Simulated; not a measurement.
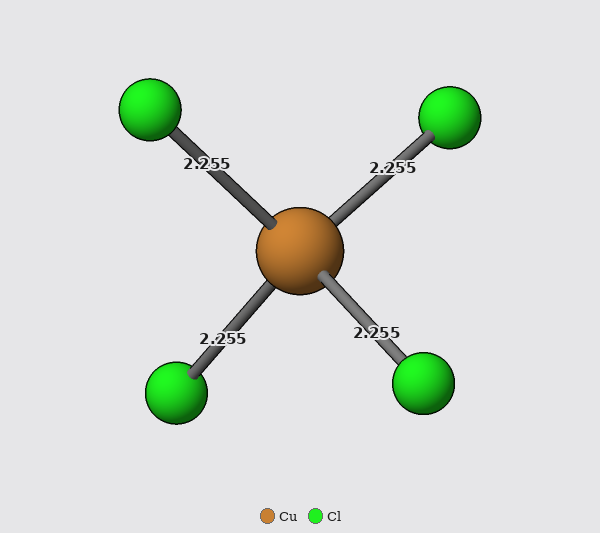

The surroundings of site Cu1 (at 0.250, 0.250, 0.250) in CuCl (F-43m, No. 216), with bond lengths in Å.

Source of the atomic positions: the end point of a relaxation with DFT, LDA, plane waves, PAW.

```
Cu Cl
1.0
     5.20774    0.00000    0.00000
     0.00000    5.20774    0.00000
     0.00000    0.00000    5.20774
Cu Cl
4 4
Direct
  0.25000 0.25000 0.25000
  0.25000 0.75000 0.75000
  0.75000 0.25000 0.75000
  0.75000 0.75000 0.25000
  0.50000 0.50000 0.50000
  0.50000 0.00000 0.00000
  0.00000 0.50000 0.00000
  0.00000 0.00000 0.50000
```

Bond valence s = exp((R0 − d)/b), R0 fitted to published crystal structures with b = 0.37 Å; R0 in Å: Cu+–Cl 1.824.

Calculate the bond-valence sum of Cu1 from the bonds drawn.

4 × 0.312 = 1.25 v.u., against a formal valence of 1: overbonded (bonds short for this ion) by 0.25.

And over the whole structure?

```csv
site,"x, y, z",formal valence,bond-valence sum,difference
Cu1,"0.250, 0.250, 0.250",+1,1.26,0.26
Cl1,"0.500, 0.500, 0.500",−1,1.26,0.26
```

These sums include all anions within 5 Å. The global instability index (root mean square of the differences over all atoms) is 0.26 v.u.: above 0.2, which by the usual rule of thumb marks a strained structure, or a parameter that doesn't suit the bond. Cells relaxed with LDA tend to have short bonds, which raises the sums.

The LDA relaxation behind this (2 atoms in its input) took 5.8 s (wall time) on 2 threads of Intel Xeon 6975P-C (Granite Rapids), with a peak memory of 0.5 GiB. Launch command: `dft run input.yaml --threads 2 --pin off --max-ram 2211MiB --backend cpu --events-out ev --progress --plain --runs-dir out`. The host was shared with other jobs. The program was a development build.
